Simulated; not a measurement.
ZrH

Input

```
crystal:
  lattice:
    - [3.1902763252, 0.0, 0.0]
    - [0.0, 3.1902763252, 0.0]
    - [0.0, 0.0, 4.9406022103]
  atoms:
    - { symbol: Zr, position: [0.0, 0.5, 0.0] }
    - { symbol: Zr, position: [0.5, 0.0, 0.5] }
    - { symbol: H, position: [0.0, 0.0, 0.75] }
    - { symbol: H, position: [0.0, 0.0, 0.25] }
basis:
  ecutwfc: 420
kpoints:
  mp_grid: { grid: [16, 16, 10] }
hamiltonian:
  xc: pbesol
scf:
  occupations: { method: gaussian, width: 0.1 }
output:
  forces: true
  stress: true
  eigenvalues: true
  write_density: true
  write_potential: true
  elf: true
  volumetric_format: npy
```

Launched as:

```sh
dft run input.yaml --threads 1 --pin off --max-ram 2560MiB --backend cpu --events-out ev --progress --plain --runs-dir out
```

Below, planes, directions and counts refer to the conventional cell (a = 3.19 Å, b = 3.19 Å, c = 4.94 Å, α = 90.00°, β = 90.00°, γ = 90.00°).

Space group P4₂/mmc; changed on purpose from its base cell (strain along c alone, the other axes held, atoms relaxed: -1.0 %).

Computed with DFT PBEsol, scalar-relativistic, plane waves, PAW.

In a PAW calculation such maps are meaningful between the atoms, not at the nuclei.

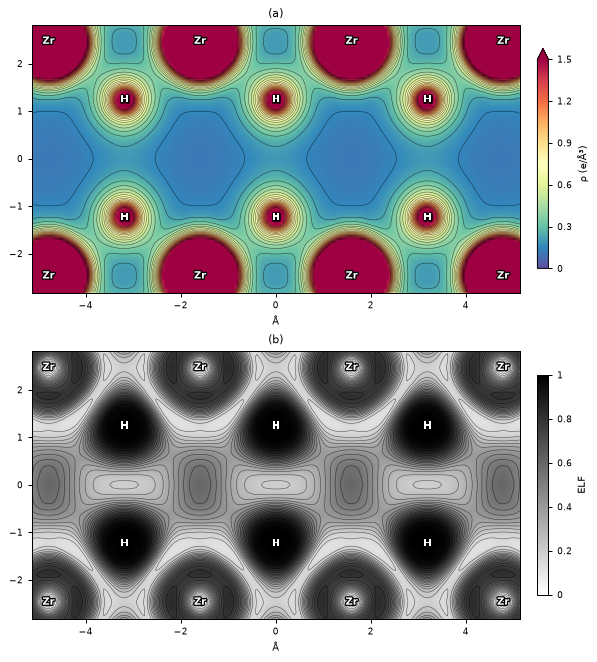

Figure 1. (a) valence pseudo-density; (b) electron localisation function on the (100) plane of the conventional cell.

> What do the fields say about this system?

- The plane passes through Zr and H nuclei.
- Zr–H (2.02 Å): ρ is about 0.57 e/Å³ halfway; the ELF climbs to about 1 towards the hydrogen.
- Zr–Zr (3.19 Å): ρ at the midpoint is about 0.2 e/Å³; the ELF is about 0.20 at the midpoint (no localised pair shows between them).
- Between the atoms the lowest density in this plane is 0.12 e/Å³.
- The features right at Zr lie inside the PAW spheres, where the map follows smoothed inner orbitals and isn't to be read closely.

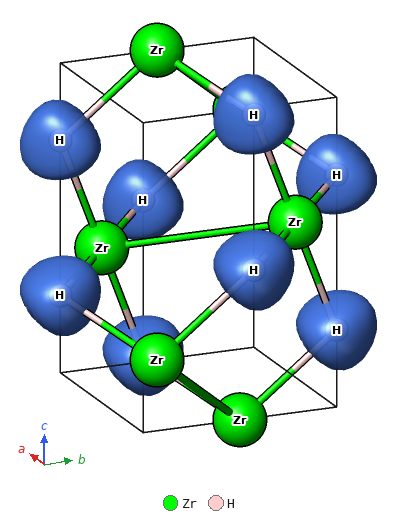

Figure 2. Isosurface of the electron localisation function at 0.8 (blue), seen at an oblique angle. Only the valence region is drawn (cores and ρ < 0.01 e/Å³ removed). Sticks mark near contacts.

> Describe the localisation domains.

At this value the surface marks out two regions around hydrogen nuclei, counted in one cell of 4 atoms. Any copies at cell faces, edges or corners count once.

> Does the calculation make it a metal, or give it a gap?

It has no gap at the Fermi level at this level of theory.

Timing: the PBEsol single point behind this (4 atoms in its input) took 13 s on one thread of Intel Xeon Platinum 8259CL (Skylake/Cascade Lake), with a peak memory of 0.52 GiB. The host was shared, so the time is rough. The program was a development build.
